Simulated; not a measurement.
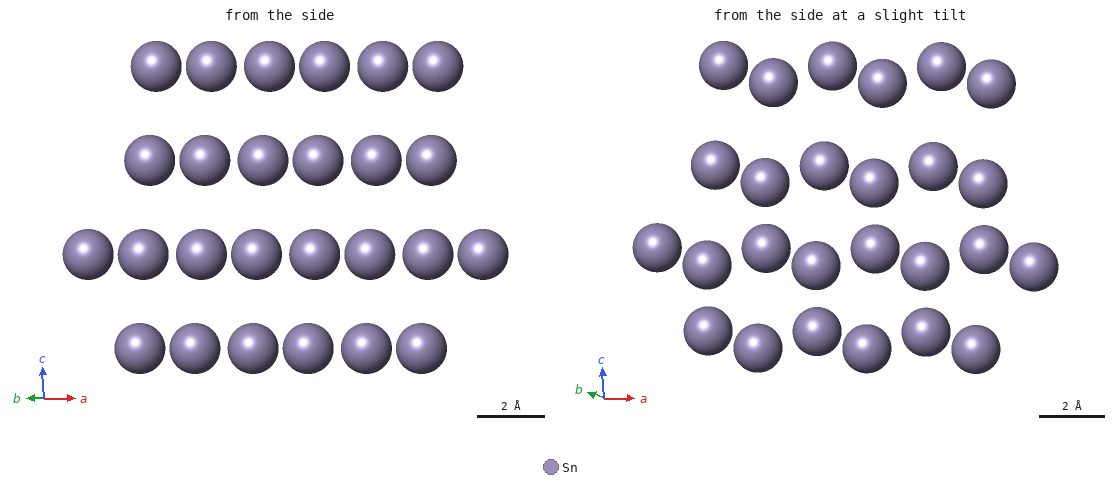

A spheres-only picture of a periodic slab, seen from the side and from the side at a slight tilt. The surface normal points up in side views; the vacuum is left out. 3×2 cells are drawn in the plane, with atoms at the edges repeated.

The cell holds 4 Sn.

### How far does the slab extend along the normal?

About 8 Å from the lowest to the highest atom.

### What is the order of the atomic planes, starting from the top?

Four planes: Sn / Sn / Sn / Sn.

The model was built from a structure listed in the Materials Project. The crystal was then opened or pressed together across a cut. It was run through an electronic-structure code as a DFT input.

Cost: the PBEsol single point behind this (4 atoms in its input) took 42 s on 2 threads of AMD EPYC 7R43 (Zen 3), with a peak memory of 1.3 GiB. The host was shared, and the program was a development build.
